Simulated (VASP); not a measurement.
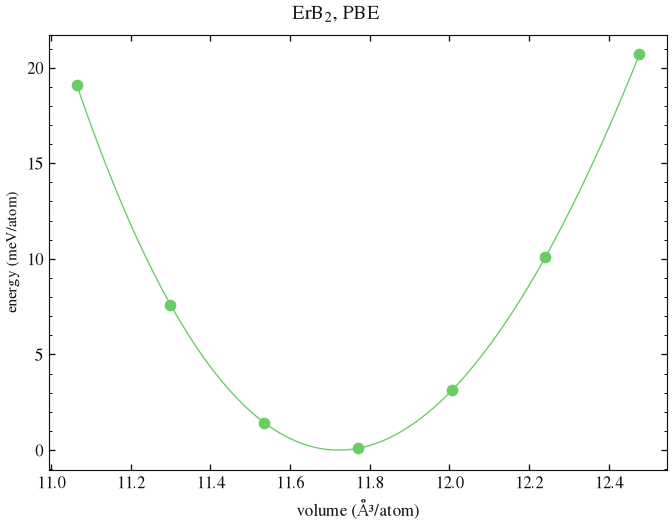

Plotted: energy against volume for ErB₂, space group P6/mmm (No. 191).

Starting cell:
```cif
data_structure
_symmetry_space_group_name_H-M 'P 1'
_symmetry_Int_Tables_number 1
_cell_length_a 3.2800
_cell_length_b 3.2800
_cell_length_c 3.7900
_cell_angle_alpha 90.000
_cell_angle_beta 90.000
_cell_angle_gamma 120.000
_cell_volume 35.31
loop_
_atom_site_label
_atom_site_type_symbol
_atom_site_fract_x
_atom_site_fract_y
_atom_site_fract_z
_atom_site_occupancy
Er1 Er 0.00000 0.00000 0.00000 1
B1 B 0.66667 0.33333 0.50000 1
B2 B 0.33333 0.66667 0.50000 1
```

Computed with VASP 6.6.1: plane-wave DFT, collinear spins; energies at scaled volumes of the given cell, shape and fractions fixed, counted from the fit's minimum, third-order Birch-Murnaghan fit. Level: PBE, collinear spin.

k mesh 9×9×7; occupations Fermi–Dirac; smearing width 0.05 eV; potentials VASP PAW PBE potentials, recommended; wave cutoff 520 eV.

This calculation gives: equilibrium volume 11.72 Å³/atom and bulk modulus 151 GPa.

Now Er is replaced by Sm on all its sites, which gives SmB₂ in the same structure. What happens?

The equilibrium volume rises from 11.72 to 12.67 Å³/atom (+8.1 %) and the bulk modulus falls from 151 to 127 GPa (−16 %).

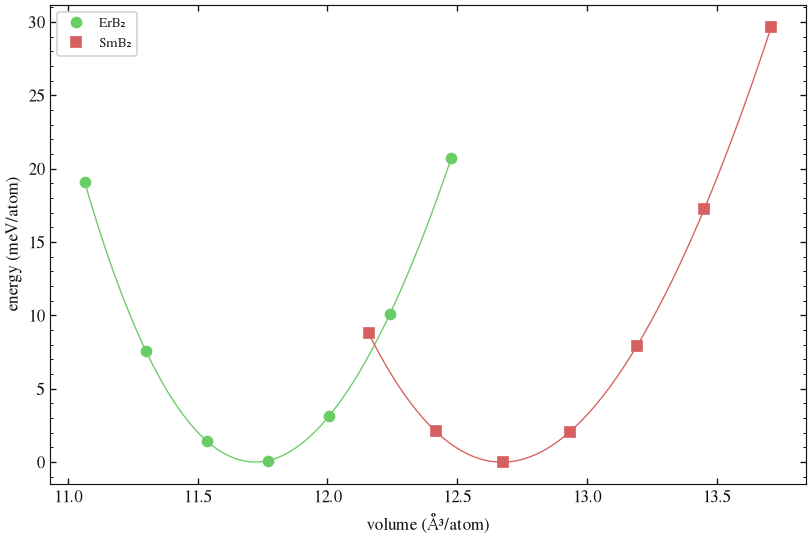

The two results together.

For both, limits of the calculation: may lie on a higher state; the atomic fractions, and in a volume scan the shape, are frozen while scaling, which makes layered, chain and framework solids too stiff.

V0 and the bulk modulus come from third-order Birch–Murnaghan fits.

Wall times with 3 atoms in the input: PBE single point (2 runs), 2.7 to 3.7 min each; PBE equation of state (14 runs), 2.5 to 24 min each. They ran on one MPI rank of AMD EPYC 9R45 (Zen 5). Launch command: `mpirun -np 1 vasp_std > vasp.out`. The times give a sense of scale, and aren't a controlled comparison. The hosts were shared, so the times are rough.
